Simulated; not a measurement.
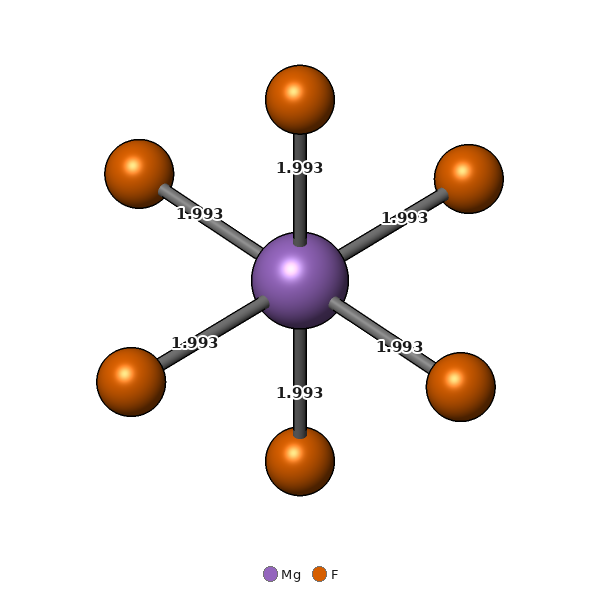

The surroundings of site Mg1 (at 0.000, 0.000, 0.000) in KMgF3 (Pm-3m), with bond lengths in Å.

Origin of the cell: a calculation's input that goes back to an entry of the Crystallography Open Database (an earlier step may have relaxed or displaced it).

```xyz
5
Lattice="3.9859 0.0000 0.0000 0.0000 3.9859 0.0000 0.0000 0.0000 3.9859" Properties=species:S:1:pos:R:3 pbc="T T T"
K     1.9929    1.9929    1.9929
Mg    0.0000    0.0000    0.0000
F     1.9929    0.0000    0.0000
F     0.0000    1.9929    0.0000
F     0.0000    0.0000    1.9929
```

Bond valence s = exp((R0 − d)/b), R0 fitted to published crystal structures with b = 0.37 Å; R0 in Å: Mg2+–F 1.573.

**Calculate the bond-valence sum of Mg1 from the bonds drawn.**

6 × 0.321 = 1.93 v.u., against a formal valence of 2: a close match.

Further R0 (Å): K+–F 1.971.

**And over the whole structure?**

```
site              x, y, z  formal valence  bond-valence sum  difference
  K1  0.500, 0.500, 0.500              +1              1.22        0.22
 Mg1  0.000, 0.000, 0.000              +2              1.94       -0.06
  F1  0.500, 0.000, 0.000              −1              1.05        0.05
```

These sums include all anions within 5 Å. The global instability index (root mean square of the differences over all atoms) is 0.11 v.u.: moderate strain, common in real structures. The cell was not relaxed for this table, and a volume that is off by a few per cent shifts all sums together.

Timing: a run of the PBE single point behind this (5 atoms in its input) took 1.6 s on one thread of Arm Neoverse V2, with a peak memory of 0.3 GiB. Command: `dft run input.yaml --threads 1 --pin off --max-ram 2560MiB --backend cpu --events-out ev --progress --plain --runs-dir out`. The host was shared with other jobs. The program was a development build.
